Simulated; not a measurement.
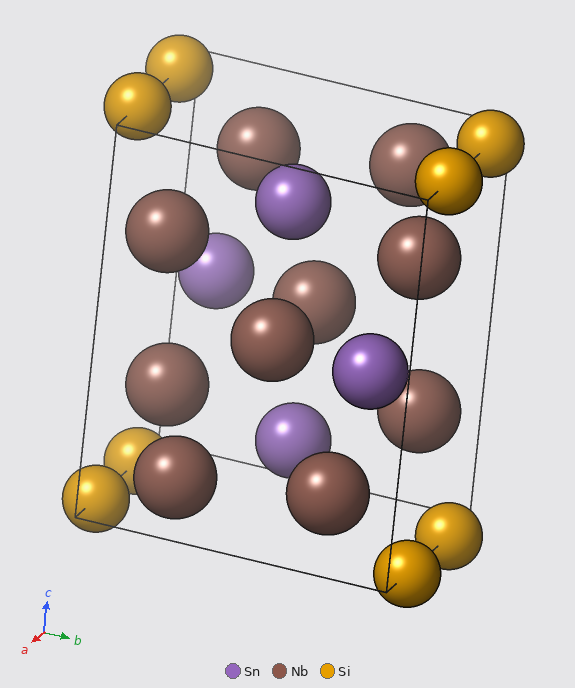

We look at a spheres-only model of the crystal slightly off an axis. The simulation cell is drawn as a box.

```
CELL_PARAMETERS angstrom
0.00000 0.00000 5.13793
5.27043 -5.27043 2.56896
5.27043 5.27043 -2.56896
ATOMIC_POSITIONS crystal
Sn 0.66830 0.50000 0.83660
Sn 0.16830 0.16340 0.50000
Sn 0.33170 0.50000 0.16340
Sn 0.83170 0.83660 0.50000
Nb 0.21346 0.85692 0.28384
Nb 0.07038 0.71616 0.85692
Nb 0.78654 0.14308 0.71616
Nb 0.92962 0.28384 0.14308
Nb 0.28654 0.28384 0.85692
Nb 0.42962 0.85692 0.71616
Nb 0.71346 0.71616 0.14308
Nb 0.57038 0.14308 0.28384
Nb 0.75000 0.50000 0.50000
Nb 0.25000 0.50000 0.50000
Si 0.25000 0.00000 0.00000
Si 0.75000 0.00000 0.00000
```

Calculation details: DFT, PAW plane waves, PBE; a 420 eV plane-wave basis, a 7×7×7 sampling of the Brillouin zone, Fermi-Dirac smearing of 0.1 eV, no spin polarisation.

Q: What charge does Bader's analysis assign to each element?

A: Nb +0.37 to +0.59 e; Si -0.99 e; Sn -0.86 e.

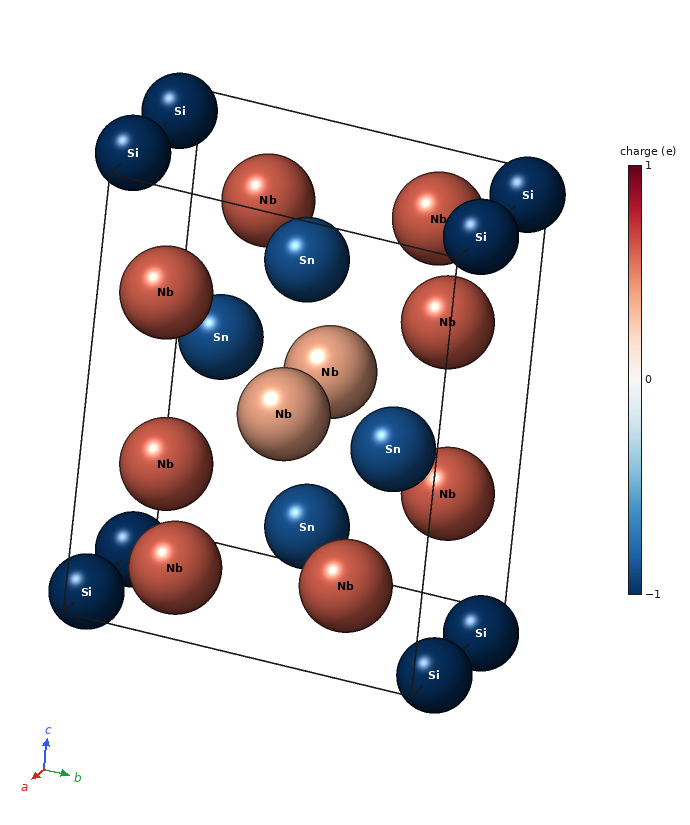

The atoms coloured by those charges.

Provenance: a structure as deposited in the Crystallography Open Database; not relaxed. It was run through an electronic-structure code as a DFT input.

At this level of theory the cell isn't at rest (compressed, at 4 GPa), so its distances can differ from those at equilibrium, the more so the softer the solid.

Run time: the run behind this (16 atoms in its input) took 3.5 min on one thread of Arm Neoverse V2. The command was `dft run input.yaml --threads 1 --pin off --max-ram 2560MiB --backend cpu --events-out ev --progress --plain --runs-dir out`. The host was shared, and the program was a development build.
